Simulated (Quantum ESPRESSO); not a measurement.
Single-point calculation of HfO₂ (part 3 of 3)

The same run, continued: HfO₂ (Pnma, 12 atoms in the cell); Kohn-Sham DFT of a periodic cell, PBE, SSSP 1.3 efficiency PBE, no spin polarisation (Quantum ESPRESSO 7.5); cutoff 816.34 eV, 5×8×4 k-mesh, fermi-dirac of 0.05 eV. The structure derives from a Materials Project entry. The volume is scaled by 0.94.

Geometry of the input (Å; fractional positions):
```
5.4430  0.0000  0.0000
0.0000  3.2655  0.0000
0.0000  0.0000  6.3722
Hf 0.7487  0.7500  0.6079
Hf 0.2513  0.2500  0.3921
Hf 0.2487  0.7500  0.8921
Hf 0.7513  0.2500  0.1079
O  0.6395  0.2500  0.4234
O  0.3605  0.7500  0.5766
O  0.1395  0.2500  0.0766
O  0.8605  0.7500  0.9234
O  0.5208  0.2500  0.8415
O  0.4792  0.7500  0.1585
O  0.0208  0.2500  0.6585
O  0.9792  0.7500  0.3415
```

## The program's output, continued
```
   -45.8569 -45.8569 -45.8447 -45.8447 -14.9881 -14.9881 -14.9881 -14.9881
   -14.6838 -14.6838 -14.6835 -14.6835 -14.5438 -14.5438 -14.4522 -14.4522
    -2.6204  -2.6204  -2.4171  -2.4171  -1.9179  -1.9179  -1.9151  -1.9151
     8.7034   8.7034   8.8422   8.8422   9.8579   9.8579  10.7199  10.7199
    11.3133  11.3133  11.5748  11.5748  12.6005  12.6005  12.6967  12.6967
    13.0430  13.0430  13.1909  13.1909  13.7241  13.7241  13.8520  13.8520
    20.2140  20.2140  21.0489  21.0489  21.1625  21.1625  21.8179  21.8179
    22.5025  22.5025  22.6695  22.6695  22.9138  22.9138

          k = 0.2000-0.8334 0.2135 (  5984 PWs)   bands (ev):

   -45.8569 -45.8569 -45.8447 -45.8447 -15.0564 -15.0564 -14.9457 -14.9457
   -14.7011 -14.7011 -14.6536 -14.6536 -14.5232 -14.5232 -14.4553 -14.4553
    -2.6341  -2.6341  -2.4196  -2.4196  -1.9448  -1.9448  -1.8986  -1.8986
     8.7071   8.7071   9.1972   9.1972   9.8694   9.8694  10.3427  10.3427
    11.0868  11.0868  11.9734  11.9734  12.3471  12.3471  12.7270  12.7270
    12.9983  12.9983  13.4033  13.4033  13.6101  13.6101  13.8809  13.8809
    20.1858  20.1858  21.0559  21.0559  21.3530  21.3530  21.7518  21.7518
    22.1595  22.1595  22.6026  22.6026  22.9690  22.9690

          k = 0.2000-0.8334-0.4271 (  6000 PWs)   bands (ev):

   -45.8569 -45.8569 -45.8447 -45.8447 -15.0876 -15.0876 -14.9422 -14.9422
   -14.6952 -14.6952 -14.6447 -14.6447 -14.5007 -14.5007 -14.4607 -14.4607
    -2.6466  -2.6466  -2.4242  -2.4242  -1.9566  -1.9566  -1.8962  -1.8962
     8.8545   8.8545   9.5042   9.5042   9.8986   9.8986   9.9306   9.9306
    10.9851  10.9851  12.1153  12.1153  12.2570  12.2570  12.6092  12.6092
    13.0803  13.0803  13.4359  13.4359  13.7405  13.7405  13.7544  13.7544
    20.1655  20.1655  21.0753  21.0753  21.5416  21.5416  21.6568  21.6568
    22.0057  22.0057  22.5949  22.5950  22.9372  22.9372

          k = 0.4000 0.0000 0.0000 (  6020 PWs)   bands (ev):

   -45.8768 -45.8670 -45.8617 -45.8616 -15.0888 -15.0847 -14.8486 -14.6360
   -14.5182 -14.5069 -14.4896 -14.4691 -14.4665 -14.4323 -14.4026 -14.3909
    -3.8877  -3.3106  -2.3614  -2.1497  -1.9949  -1.9586  -1.5685  -1.4901
     9.0887   9.2630   9.2887   9.3236   9.8929   9.9701  10.4213  10.6245
    11.0527  11.0999  11.1920  11.2008  12.1398  12.4781  12.5236  12.6717
    12.8376  13.0101  13.4556  13.4649  13.7213  14.0460  14.1453  14.3941
    18.9253  19.2686  20.2243  20.5277  20.6108  20.6650  21.1150  21.3151
    21.3864  21.3902  22.0461  22.0949  22.7243  22.7590

          k = 0.4000 0.0000 0.2135 (  6007 PWs)   bands (ev):

   -45.8749 -45.8662 -45.8647 -45.8613 -15.0495 -15.0225 -14.8605 -14.6999
   -14.5447 -14.5357 -14.4740 -14.4661 -14.4602 -14.4266 -14.4126 -14.3956
    -3.7095  -3.1823  -2.6495  -2.3539  -1.8783  -1.8236  -1.6003  -1.5317
     8.9588   9.1403   9.3246   9.4728   9.9793  10.0503  10.3038  10.6049
    11.0188  11.1209  11.2366  11.3289  12.0972  12.5055  12.5199  12.6464
    12.8503  12.9584  13.4499  13.4549  13.8383  13.9208  14.0973  14.3515
    19.2004  19.4675  20.2321  20.4318  20.5677  20.6771  21.1676  21.4587
    21.5915  21.6028  21.6448  22.2604  22.4327  22.7583

          k = 0.4000 0.0000-0.4271 (  6024 PWs)   bands (ev):

   -45.8703 -45.8703 -45.8632 -45.8632 -14.9612 -14.9612 -14.8421 -14.8421
   -14.5640 -14.5640 -14.4658 -14.4658 -14.4383 -14.4383 -14.4093 -14.4093
    -3.2777  -3.2777  -2.7173  -2.7173  -1.7514  -1.7514  -1.6217  -1.6217
     8.9464   8.9464   9.4721   9.4721  10.1147  10.1147  10.3897  10.3897
    10.9683  10.9683  11.4017  11.4017  12.3477  12.3477  12.6553  12.6553
    12.7371  12.7371  13.6505  13.6505  13.6826  13.6826  14.2096  14.2096
    19.8693  19.8693  20.0850  20.0850  20.3908  20.3908  21.4634  21.4634
    21.8528  21.8528  22.0043  22.0043  22.1224  22.1224

          k = 0.4000 0.2083 0.0000 (  5998 PWs)   bands (ev):

   -45.8739 -45.8645 -45.8598 -45.8596 -15.0602 -15.0602 -14.8436 -14.6561
   -14.5594 -14.5138 -14.5119 -14.4910 -14.4802 -14.4664 -14.4646 -14.4394
    -3.7377  -3.2023  -2.2835  -2.0804  -2.0387  -2.0033  -1.6340  -1.5640
     8.9484   8.9504   9.1976   9.3699  10.0100  10.2085  10.2888  10.3122
    11.0333  11.2412  11.6404  11.7986  11.8902  12.3665  12.3939  12.4572
    12.7009  12.9240  13.3818  13.5622  13.7916  13.9699  14.2527  14.3713
    19.0763  19.4111  20.2984  20.4569  20.7940  20.8792  21.1751  21.2140
    21.4621  21.7294  22.0753  22.1670  22.5139  22.7457

          k = 0.4000 0.2083 0.2135 (  6004 PWs)   bands (ev):

   -45.8721 -45.8638 -45.8625 -45.8593 -15.0282 -15.0034 -14.8584 -14.7172
   -14.5533 -14.5389 -14.5179 -14.4939 -14.4752 -14.4655 -14.4583 -14.4468
    -3.5720  -3.0855  -2.5684  -2.3030  -1.9160  -1.8621  -1.6557  -1.5967
     8.9214   9.0292   9.2579   9.4161   9.9469  10.2282  10.2739  10.3863
    11.0155  11.0627  11.6188  11.7607  11.8542  12.1621  12.2672  12.4233
    12.9628  13.1877  13.4452  13.7252  13.7541  13.9050  14.1957  14.2821
    19.3013  19.5714  20.3484  20.4534  20.5880  20.8541  21.0026  21.3409
    21.5769  21.8547  21.9660  22.3376  22.4707  22.6240

          k = 0.4000 0.2083-0.4271 (  5996 PWs)   bands (ev):

   -45.8678 -45.8678 -45.8610 -45.8610 -14.9499 -14.9499 -14.8469 -14.8469
   -14.5575 -14.5575 -14.5027 -14.5027 -14.4741 -14.4741 -14.4526 -14.4526
    -3.1706  -3.1706  -2.6432  -2.6432  -1.8107  -1.8107  -1.6628  -1.6628
     9.0027   9.0027   9.3971   9.3971   9.9817   9.9817  10.3675  10.3675
    11.2405  11.2405  11.3979  11.3979  11.9673  11.9673  12.2323  12.2323
    13.3803  13.3803  13.5642  13.5642  13.9373  13.9373  14.0837  14.0837
    19.9166  19.9166  20.0571  20.0571  20.5461  20.5461  21.2569  21.2569
    21.9469  21.9469  22.0819  22.0819  22.3732  22.3734

          k = 0.4000 0.4167 0.0000 (  5993 PWs)   bands (ev):

   -45.8666 -45.8583 -45.8558 -45.8546 -15.0092 -14.9936 -14.8635 -14.7698
   -14.7075 -14.6435 -14.5812 -14.5504 -14.4894 -14.4788 -14.4765 -14.4724
    -3.3564  -2.9437  -2.1673  -2.1634  -2.0755  -1.9427  -1.7715  -1.7252
     8.4062   8.5594   9.0572   9.5867   9.9927  10.0521  10.6110  10.7482
    10.9932  11.3545  11.5151  11.5914  11.9910  12.1838  12.3653  12.8011
    12.8148  13.0095  13.2084  13.5404  13.6756  13.8408  14.2645  14.4892
    19.5380  19.8001  20.4380  20.6582  20.8695  21.0416  21.3960  21.4428
    21.7443  22.1413  22.2218  22.3752  22.7381  22.9251

          k = 0.4000 0.4167 0.2135 (  6001 PWs)   bands (ev):

   -45.8652 -45.8582 -45.8572 -45.8546 -14.9958 -14.9674 -14.8889 -14.8086
   -14.6767 -14.6201 -14.5868 -14.5514 -14.5120 -14.5029 -14.4703 -14.4573
    -3.2296  -2.8633  -2.4147  -2.2604  -1.9870  -1.9280  -1.7634  -1.7331
     8.5621   8.7311   9.2014   9.5017   9.9884  10.1586  10.3029  10.6102
    10.8976  10.9943  11.4639  11.6868  12.0805  12.2331  12.3621  12.5298
    13.0192  13.1616  13.4134  13.5612  13.7996  13.9044  14.1606  14.4618
    19.6507  19.8350  20.4043  20.6250  20.7823  21.0791  21.1767  21.4494
    21.8109  22.0598  22.3872  22.5388  22.6531  22.7571

          k = 0.4000 0.4167-0.4271 (  6010 PWs)   bands (ev):

   -45.8618 -45.8618 -45.8558 -45.8558 -14.9533 -14.9533 -14.8891 -14.8891
   -14.6168 -14.6168 -14.5643 -14.5643 -14.5394 -14.5394 -14.4572 -14.4572
    -2.9248  -2.9248  -2.4970  -2.4970  -1.9361  -1.9361  -1.7487  -1.7487
     9.0086   9.0086   9.1506   9.1506   9.9475   9.9475  10.4547  10.4547
    10.9889  10.9889  11.3864  11.3864  12.0471  12.0471  12.3770  12.3770
    13.3305  13.3305  13.6488  13.6488  13.8799  13.8799  14.2470  14.2470
    20.0092  20.0092  20.1111  20.1111  20.9483  20.9483  21.3497  21.3497
    22.0875  22.0875  22.2806  22.2806  22.7850  22.7852

          k = 0.4000 0.6250 0.0000 (  5978 PWs)   bands (ev):

   -45.8584 -45.8526 -45.8518 -45.8498 -15.0046 -14.9831 -14.9575 -14.9313
   -14.7661 -14.7033 -14.6217 -14.6060 -14.5103 -14.4874 -14.4651 -14.4571
    -2.9087  -2.6790  -2.3364  -2.3122  -1.9614  -1.9258  -1.8525  -1.8146
     8.2176   8.3583   8.9612   9.2508   9.6816   9.9328  10.4577  10.9374
    11.2962  11.3567  11.6005  11.6626  12.0153  12.3377  12.6217  12.8782
    13.1044  13.1267  13.4304  13.4863  13.5641  13.7682  14.1537  14.2484
    20.2470  20.2568  20.4553  20.9298  21.1407  21.3199  21.7325  22.0266
    22.1724  22.2946  22.4970  22.6435  22.8733  22.9017

          k = 0.4000 0.6250 0.2135 (  5987 PWs)   bands (ev):

   -45.8576 -45.8536 -45.8514 -45.8500 -15.0298 -14.9935 -14.9853 -14.9456
   -14.7199 -14.6618 -14.6153 -14.5973 -14.5098 -14.5035 -14.4708 -14.4553
    -2.8478  -2.6541  -2.4115  -2.3585  -1.9683  -1.9497  -1.8354  -1.8134
     8.3793   8.5534   9.2193   9.3191   9.6092   9.8148  10.2959  10.5158
    11.1177  11.1887  11.5394  11.7057  12.2210  12.6201  12.8272  12.9000
    12.9914  13.0771  13.2399  13.3119  13.7709  13.9474  14.1494  14.2561
    20.2240  20.2742  20.4888  20.8143  21.1616  21.3809  21.6167  21.8995
    22.0305  22.1197  22.5971  22.7538  22.8548  22.9291

          k = 0.4000 0.6250-0.4271 (  5998 PWs)   bands (ev):

   -45.8557 -45.8557 -45.8506 -45.8506 -15.0339 -15.0339 -14.9777 -14.9777
   -14.6467 -14.6467 -14.5978 -14.5978 -14.5221 -14.5221 -14.4630 -14.4630
    -2.7007  -2.7007  -2.4532  -2.4532  -1.9718  -1.9718  -1.8176  -1.8176
     8.7835   8.7835   9.1795   9.1795   9.7937   9.7937  10.1885  10.1885
    10.9332  10.9332  11.5216  11.5216  12.5799  12.5799  12.9054  12.9054
    13.0830  13.0830  13.2827  13.2827  13.9191  13.9191  14.1766  14.1766
    20.2502  20.2502  20.5552  20.5552  21.2916  21.2916  21.7786  21.7786
    21.9330  21.9330  22.6234  22.6234  23.0380  23.0380

          k = 0.4000-0.8334 0.0000 (  5972 PWs)   bands (ev):

   -45.8532 -45.8532 -45.8485 -45.8485 -15.0213 -15.0213 -15.0106 -15.0106
   -14.6872 -14.6872 -14.6577 -14.6577 -14.5072 -14.5072 -14.4532 -14.4532
    -2.5613  -2.5613  -2.4859  -2.4859  -1.8922  -1.8922  -1.8886  -1.8886
     8.5339   8.5339   8.5603   8.5603   9.9226   9.9226  10.4233  10.4233
    11.4587  11.4587  11.6195  11.6195  12.5705  12.5705  12.7445  12.7445
    13.2944  13.2944  13.4199  13.4199  13.7580  13.7580  13.9037  13.9037
    20.4951  20.4951  20.8860  20.8860  21.5280  21.5280  21.8514  21.8514
    22.5895  22.5895  22.6243  22.6243  22.9389  22.9440

          k = 0.4000-0.8334 0.2135 (  5986 PWs)   bands (ev):

   -45.8532 -45.8532 -45.8485 -45.8485 -15.0593 -15.0593 -15.0141 -15.0141
   -14.6608 -14.6608 -14.6281 -14.6281 -14.5105 -14.5105 -14.4601 -14.4601
    -2.5787  -2.5787  -2.4969  -2.4969  -1.8983  -1.8983  -1.8804  -1.8804
     8.6246   8.6246   8.7881   8.7881   9.8891   9.8891  10.2128  10.2128
    11.2091  11.2091  11.6607  11.6607  12.6236  12.6236  12.9015  12.9015
    13.2319  13.2319  13.3777  13.3777  13.7967  13.7967  13.9368  13.9368
    20.5204  20.5204  20.9760  20.9760  21.3681  21.3681  21.6734  21.6734
    22.4141  22.4141  22.6750  22.6750  22.9574  22.9575

          k = 0.4000-0.8334-0.4271 (  5996 PWs)   bands (ev):

   -45.8532 -45.8532 -45.8485 -45.8485 -15.0842 -15.0842 -15.0267 -15.0267
   -14.6216 -14.6216 -14.6146 -14.6146 -14.5106 -14.5106 -14.4708 -14.4708
    -2.5951  -2.5951  -2.5088  -2.5088  -1.8993  -1.8993  -1.8773  -1.8773
     8.8097   8.8097   9.0017   9.0017   9.8521   9.8521   9.9496   9.9496
    11.0326  11.0326  11.5462  11.5462  12.8685  12.8685  12.9334  12.9334
    13.2714  13.2714  13.3416  13.3416  13.8011  13.8011  13.8833  13.8833
    20.5595  20.5595  21.1034  21.1034  21.2146  21.2146  21.4377  21.4377
    22.3642  22.3642  22.7278  22.7278  23.0603  23.0606

     the Fermi energy is    17.0984 ev

!    total energy              =    -786.42720708 Ry
     estimated scf accuracy    <          3.6E-10 Ry
     smearing contrib. (-TS)   =      -0.00000000 Ry
     internal energy E=F+TS    =    -786.42720708 Ry

     The total energy is F=E-TS. E is the sum of the following terms:
     one-electron contribution =     -42.48504923 Ry
     hartree contribution      =      89.22590571 Ry
     xc contribution           =    -175.20215886 Ry
     ewald contribution        =    -581.90011573 Ry
     one-center paw contrib.   =     -76.06578896 Ry

     convergence has been achieved in  13 iterations

     Forces acting on atoms (cartesian axes, Ry/au):

     atom    1 type  1   force =    -0.00403739    0.00000000    0.01452744
     atom    2 type  1   force =     0.00403739    0.00000000   -0.01452744
     atom    3 type  1   force =    -0.00403739   -0.00000000   -0.01452744
     atom    4 type  1   force =     0.00403739    0.00000000    0.01452744
     atom    5 type  2   force =     0.00166117    0.00000000   -0.00118823
     atom    6 type  2   force =    -0.00166117    0.00000000    0.00118823
     atom    7 type  2   force =     0.00166117    0.00000000    0.00118823
     atom    8 type  2   force =    -0.00166117    0.00000000   -0.00118823
     atom    9 type  2   force =     0.00277919    0.00000000   -0.01591506
     atom   10 type  2   force =    -0.00277919    0.00000000    0.01591506
     atom   11 type  2   force =     0.00277919    0.00000000    0.01591506
     atom   12 type  2   force =    -0.00277919    0.00000000   -0.01591506

     Total force =     0.044386     Total SCF correction =     0.000016

     Computing stress (Cartesian axis) and pressure

          total   stress  (Ry/bohr**3)                   (kbar)     P=      206.27
   0.00140498   0.00000000   0.00000000          206.68        0.00        0.00
   0.00000000   0.00137354   0.00000000            0.00      202.06        0.00
   0.00000000   0.00000000   0.00142812            0.00        0.00      210.08

=------------------------------------------------------------------------------=
   JOB DONE.
=------------------------------------------------------------------------------=
```

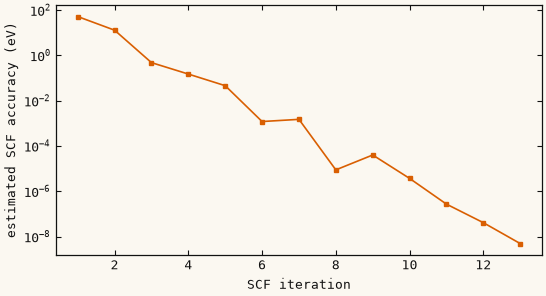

**Figure 1.** Convergence of the self-consistent field: estimated SCF accuracy against the iteration. The field takes 13 iterations in all.

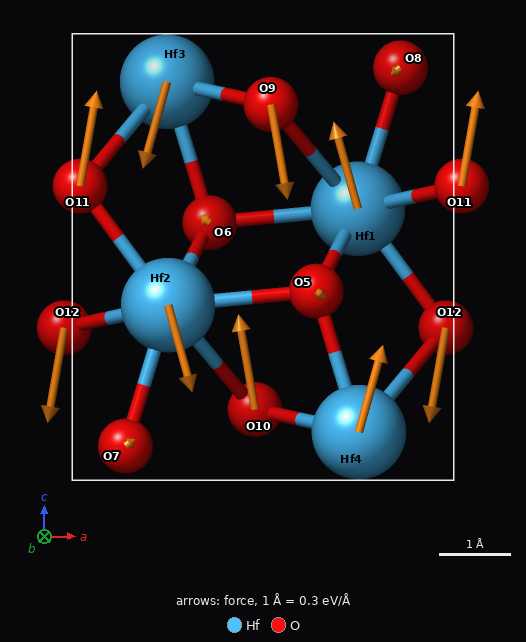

**Figure 2.** Forces on the atoms as orange arrows (ball-and-stick view of the cell of the calculation, along the b axis; atoms are numbered from 1 in the order of the input). The largest act on O9, O10, O11, O12 (0.42 eV/Å); all 4 Hf atoms (0.39 eV/Å). The geometry is not a stationary point of this energy.

Run time: the PBE single point behind this (12 atoms in its input) took 3.8 min on 2 MPI ranks of Arm Neoverse V2. Command: `OMP_NUM_THREADS=1 mpirun -n 2 pw.x -nk 2 -in pw.in > pw.out`. The host was shared with other jobs, which can slow a run.
